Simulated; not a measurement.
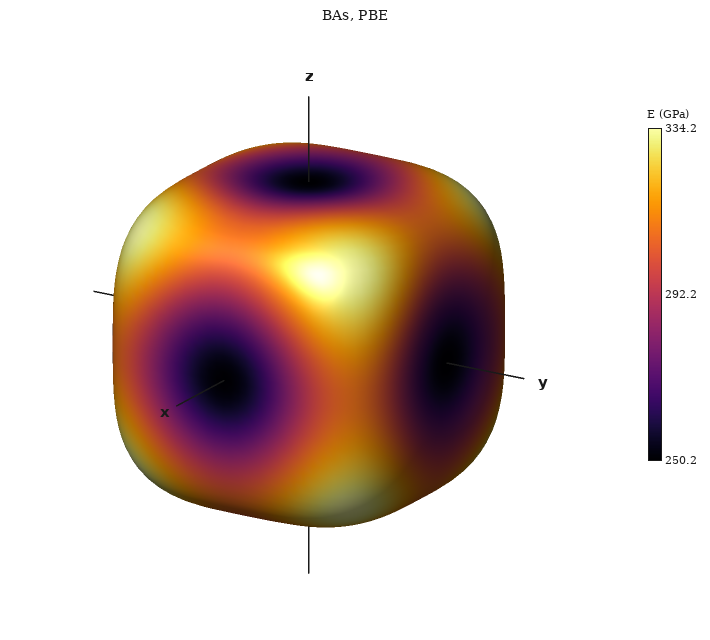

Calculation: all-electron LAPW DFT, no spin polarisation; elastic constants in Voigt order on the axes of the given cell. Level: PBE.

k mesh 7×7×7; occupations Fermi–Dirac; smearing width 0.05 eV; potentials all electron LAPW, scalar relativistic; wave cutoff 338.6 eV; density cutoff 1354 eV; program settings basis error eV/atom 0.001.

The given structure:
```
CELL_PARAMETERS angstrom
0.00000 2.38850 2.38850
2.38850 0.00000 2.38850
2.38850 2.38850 0.00000
ATOMIC_POSITIONS crystal
As 0.75000 0.75000 0.75000
B 0.00000 0.00000 0.00000
```

Young's modulus as a surface whose radius and colour give its value in each direction for BAs, space group F-43m (No. 216).

Over all directions E runs from 250 to 334 GPa, a ratio of 1.34. E is 250 GPa along x, y and z alike, and 334 GPa along the body diagonal x + y + z. The Hill averages are K = 143 GPa and G = 130 GPa; K/G = 1.10.

Input file:
```
crystal:
  lattice:
    - [0.0, 2.3885, 2.3885]
    - [2.3885, 0.0, 2.3885]
    - [2.3885, 2.3885, 0.0]
  atoms:
    - { symbol: As, position: [0.75, 0.75, 0.75] }
    - { symbol: B, position: [0.0, 0.0, 0.0] }
kpoints:
  mp_grid: { grid: [7, 7, 7] }
scf:
  occupations: { method: fermi_dirac, width: 0.05 }
hamiltonian:
  xc: pbe
  pseudopotentials: { kind: all_electron, lapw: { basis_error: 0.001 } }
output:
  forces: true
  stress: true
elastic:
  mode: relaxed_ion
  stencil: two_point
```

Launched with:
```bash
dft run input.yaml --threads 1 --pin off --max-ram 3072MiB --backend cpu --events-out ev --progress --plain --runs-dir out
```

The PBE elastic-constant run behind this (2 atoms in its input) took 3 min on one thread of Arm Neoverse N1, with a peak memory of 0.32 GiB. The host was shared, so the time is rough. The program was a development build.
